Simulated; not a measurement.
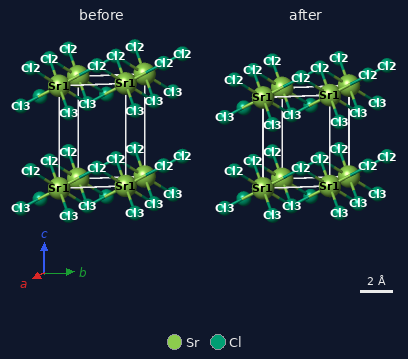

The structure of crystalline SrCl₂ (a generated structure, set up in P-3m1) before (left) and after (right) a relaxation, at one scale.

Style: ball-and-stick. Shown: the cell of the calculation, slightly off an axis.

Case: Mg → Sr on all its sites, cell and atoms relaxed.

Level of theory: DFT r2SCAN, scalar-relativistic, plane waves, PAW. Settings: plane-wave cutoff 500 eV; k-point mesh 6 × 6 × 4; occupations gaussian; smearing width 0.02 eV; no spin polarisation; cell and atoms relaxed; force threshold 0.01 eV/Å; at most 60 steps.

**Describe what moved and what it gained.**

Over 5 accepted moves (6 points after the start) the energy falls by 5.1 meV per atom. The largest force component goes from 0.0083 to 0.0086 eV/Å. The pressure goes from 0.04 to −0.02 GPa. The SCF was repeated once at an unchanged geometry on a basis and grid sized afresh for the cell, which shifted the energy by 0.2 meV per atom at most. The largest moves relative to the cell, 0.14 Å, are those of Cl2 and Cl3. Cl3 goes along −c. Sr stays in place. Cell: a = b 4.402 → 4.427 Å (+0.6 %), c 6.654 → 5.904 Å (−11.3 %). Volume −10.3 %. Near-neighbour distances that change, for instance: Sr1–Cl2 2.908 → 2.913 Å. The space group stays P-3m1 (No. 164).

Run time: the r2SCAN cell relaxation behind this (3 atoms in its input) took 33 s on one thread (processor not recorded). The program was a development build.
